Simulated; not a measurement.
Cell and atoms:

```
Be Br
1.0
     5.48713    0.00000    0.00000
     0.00000   10.85541    0.00000
     0.00000    0.00000    5.52139
Be Br
4 8
Cartesian
  0.0000 0.0000 1.3803
  0.0000 0.0000 4.1410
  2.7436 5.4277 4.1410
  2.7436 5.4277 1.3803
  1.1906 1.2171 0.0000
  1.5530 4.2106 2.7607
  3.9342 4.2106 0.0000
  4.2965 1.2171 2.7607
  3.9342 6.6448 2.7607
  4.2965 9.6383 0.0000
  1.1906 9.6383 2.7607
  1.5530 6.6448 0.0000
```

> Summarise the structure in words.

Its composition is BeBr₂. Space group Ibam (No. 72), lattice body-centred orthorhombic. The cell holds 12 atoms (4 Be, 8 Br), Z = 4. The polyhedra are BeBr4 tetrahedra; they share edges. Each Be atom has four Br in a distorted tetrahedral arrangement at 2.19 Å around it. The Br atoms are each bonded to two Be in a bent arrangement at 2.19 Å. The bonds build BeBr2 chains along [001].

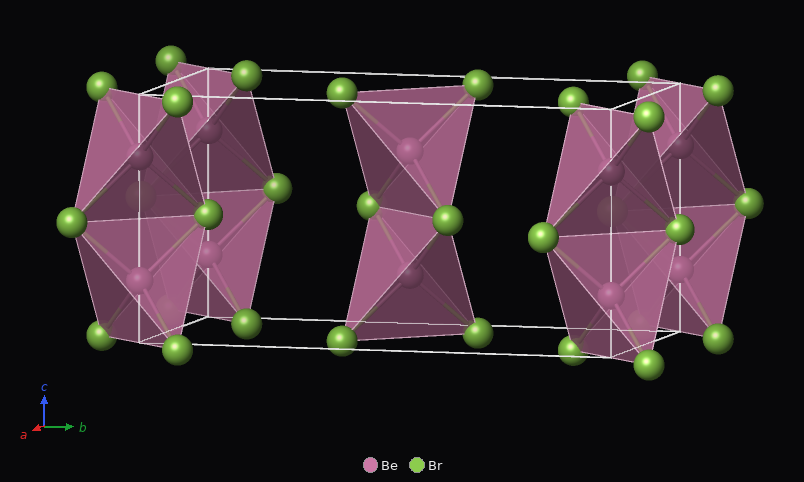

The crystal in a polyhedral representation, seen slightly off an axis. The edges of the conventional unit cell are marked. Some neighbours outside the box are added.

The structure comes from a structure based on an entry of the Crystallography Open Database. The cell was then strained or its atoms displaced on purpose. It went into a calculation with the program.

Run time: the r2SCAN single point behind this (6 atoms in its input) took 8.7 s of wall time on 4 threads of Arm Neoverse V1, with a peak memory of 1 GiB. The command was `dft run input.yaml --threads 4 --pin off --max-ram 4608MiB --backend cpu --events-out ev --progress --plain --runs-dir out`. The host was shared with other jobs. The program was a development build.
